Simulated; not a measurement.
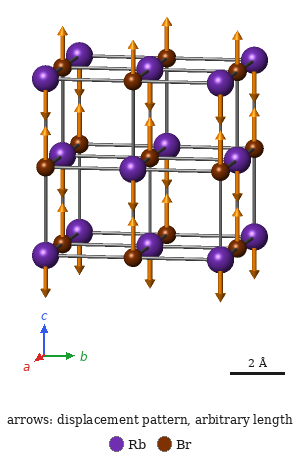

The lowest optical mode of crystalline RbBr relaxed at 1 GPa, space group Fm-3m (No. 225), at the zone centre. The orange arrows give the relative displacements of the atoms. The picture is a ball-and-stick view of the conventional cell (4 times the calculation's cell), seen slightly off an axis. Lengths and directions refer to the drawn axes.

Theory: DFT PBEsol, scalar-relativistic, plane waves, PAW.

Input
```yaml
crystal:
  lattice:
    - [0.0, 3.3530172484, 3.3530172484]
    - [3.3530172484, 0.0, 3.3530172484]
    - [3.3530172484, 3.3530172484, 0.0]
  atoms:
    - { symbol: Rb, position: [0.0, 0.0, 0.0] }
    - { symbol: Br, position: [0.5, 0.5, 0.5] }
basis:
  ecutwfc: 420
kpoints:
  mp_grid: { grid: [6, 6, 6] }
hamiltonian:
  xc: pbesol
scf:
  occupations: { method: fixed }
output:
  eigenvalues: true
phonons:
  method: dfpt
  dielectric: true
  rigid_motions: translations
  eigenvectors: true
```

Command:
```bash
dft run input.yaml --threads 1 --pin off --max-ram 1228MiB --backend cpu --events-out ev --progress --plain --runs-dir out
```

Frequencies are those without the non-analytic (LO–TO) term.

Q: Is this crystal at a minimum with respect to the drawn distortion?

A: Yes: this softest mode has a real frequency, and so have all others here. That speaks for this wave vector alone: the rest of the zone wasn't checked in this run. This is the T₁u mode (triply degenerate; one member of the set is drawn) at 99 cm⁻¹, the only optical level, infrared-active by symmetry. The Br sublattice moves against the Rb sublattice, along c; it stretches the shortest Br–Rb bonds (3.35 Å); the kinetic energy is shared as Br 52 %, Rb 48 %. Its infrared intensity is 2.2 (D/Å)²/amu for the set. The value is the transverse one; the longitudinal partner lies at 132 cm⁻¹.

Run time: the PBEsol phonon run behind this took 30 s of wall time on one thread of Intel Xeon Platinum 8259CL (Skylake/Cascade Lake), with a peak memory of 0.52 GiB. The host was shared, so the time is rough. The program was a development build.
